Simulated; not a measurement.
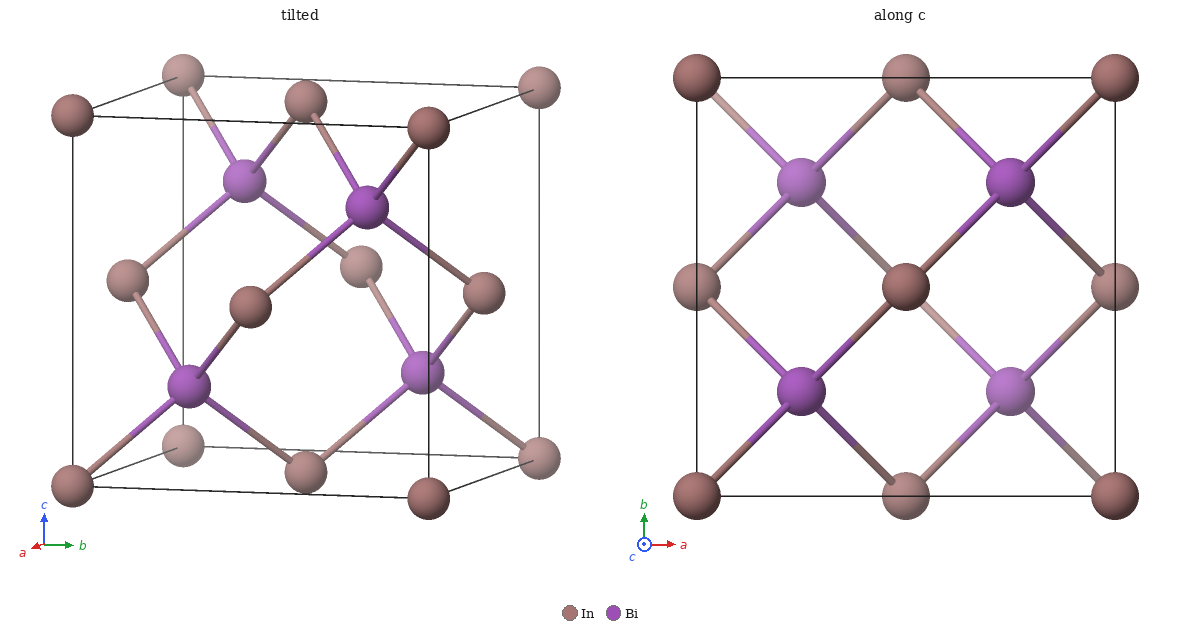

Structure drawing (ball-and-stick), viewed slightly off an axis and along the c axis. The parallelepiped is the conventional unit cell. Cell: a = 6.767 Å, b = 6.767 Å, c = 6.767 Å, α = 90.00°, β = 90.00°, γ = 90.00°.

The solid is InBi. It belongs to space group F-43m (No. 216) and has a face-centred cubic lattice. Type of structure: zinc blende (sphalerite type). With Z = 4, the cell contains 4 In, 4 Bi. Each In atom has four Bi in a tetrahedral arrangement at about 2.9 Å around it. Each Bi has four In in a tetrahedral arrangement at about 2.9 Å. The bonds build a three-dimensional framework.

The initial geometry was a structure listed in the Materials Project. Earlier steps of the study may have refined or changed the cell and positions. It was run through an electronic-structure code as a DFT input.

Time and hardware: the LDA single point behind this (2 atoms in its input) took 18 s of wall time on one thread (processor not recorded). The program was a development build.
